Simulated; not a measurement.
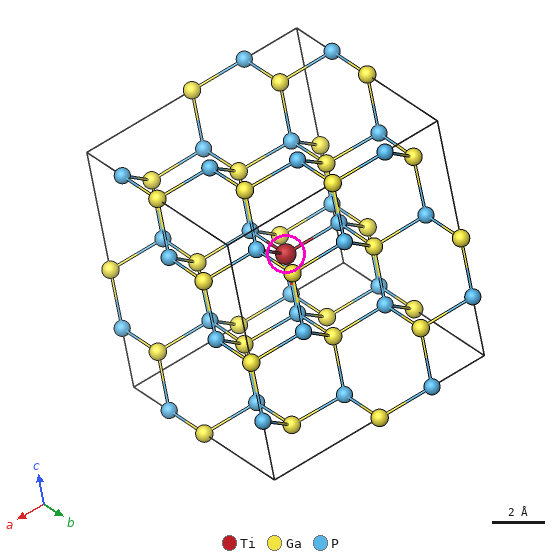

Structure drawing (ball-and-stick), viewed from a general direction. The supercell is outlined; an atom on or near a face, edge or corner is repeated at each equivalent position. The host is GaP, in a cell of 32 sites, and the cell carries a charge of +1. A ring marks the defect's site.

Spot the defect.

Answer. Titanium on a gallium site (a substitutional impurity). It is bonded to four P in a tetrahedral arrangement at about 2.4 Å.

Run with an electronic-structure code, DFT PBEsol, scalar-relativistic, plane waves, PAW and these settings: plane waves up to 420 eV, a 2×2×2 sampling of the Brillouin zone, Gaussian smearing of 0.01 eV, collinear spins.

Does the calculation give a net moment?

Answer. No net moment in this solution.

The atoms were relaxed in the host's cell with the program, DFT PBEsol, scalar-relativistic, plane waves, PAW.

Cost: the PBEsol relaxation behind this (32 atoms in its input) took 1.8 min of wall time on 4 threads of Intel Xeon at 2.7 GHz, with a peak memory of 2.6 GiB. The machine was shared with other jobs. The program was a development build.
